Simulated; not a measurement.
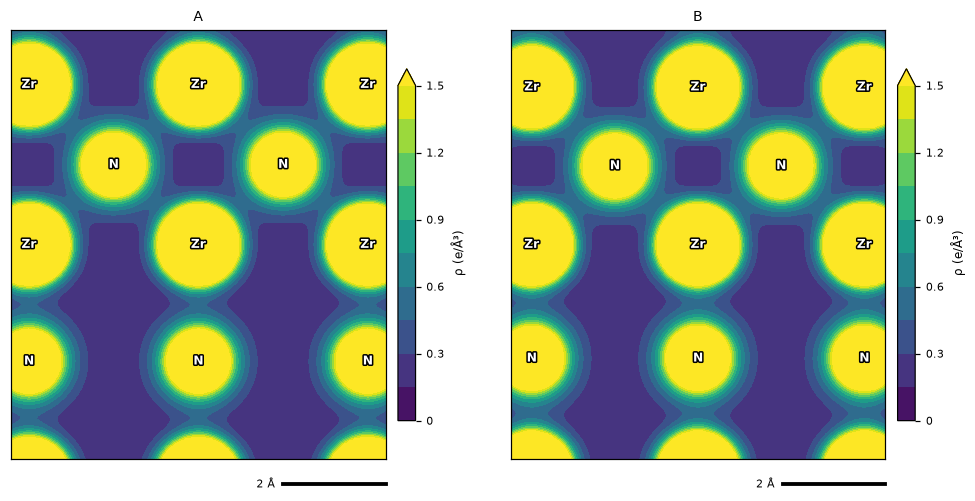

Zr2N. The valence charge density (pseudo) of two cells that differ in size, on the (11̄0) plane of each (indices in the axes of the calculation cell), at one length scale and on one colour scale; one has 15.2 and the other 16.1 Å³ an atom.

Method: DFT r2SCAN, scalar-relativistic, plane waves, PAW.

Core electrons are frozen (PAW), and the valence fields are smoothed inside the atomic spheres.

The larger cell:

```
Zr N
1.0
     5.41705    0.00000    0.00000
     0.00000    5.41705    0.00000
     0.00000    0.00000    3.30044
Zr N
4 2
Direct
  0.29657 0.29657 0.00000
  0.70343 0.70343 0.00000
  0.79657 0.20343 0.50000
  0.20343 0.79657 0.50000
  0.00000 0.00000 0.00000
  0.50000 0.50000 0.50000
```

The smaller cell: a = 5.301 Å, b = 5.301 Å, c = 3.240 Å, α = 90.00°, β = 90.00°, γ = 90.00°.

Which is the denser cell? Describe the effect of the change.

Panel B is the smaller cell, by 6 % in volume. From the larger cell to the smaller, the shortest Zr–Zr contact goes from 3.12 to 3.07 Å, and the density at its midpoint from 0.16 to 0.17 e/Å³; Zr–N goes from 2.27 to 2.21 Å, and the density at its midpoint from 0.48 to 0.54 e/Å³; the pressure goes from 0.0 to 13 GPa.

Wall-clock times with 6 atoms in the input: r2SCAN fixed-volume relaxation, 2.5 min; r2SCAN single point, 2.7 min. They ran on one thread of AMD EPYC 7R43 (Zen 3). Launch command: `dft run input.yaml --threads 1 --pin off --max-ram 2560MiB --backend cpu --events-out ev --progress --plain --runs-dir out`. Each time covers all that its run computed. The hosts were shared with other jobs. The program was a development build.
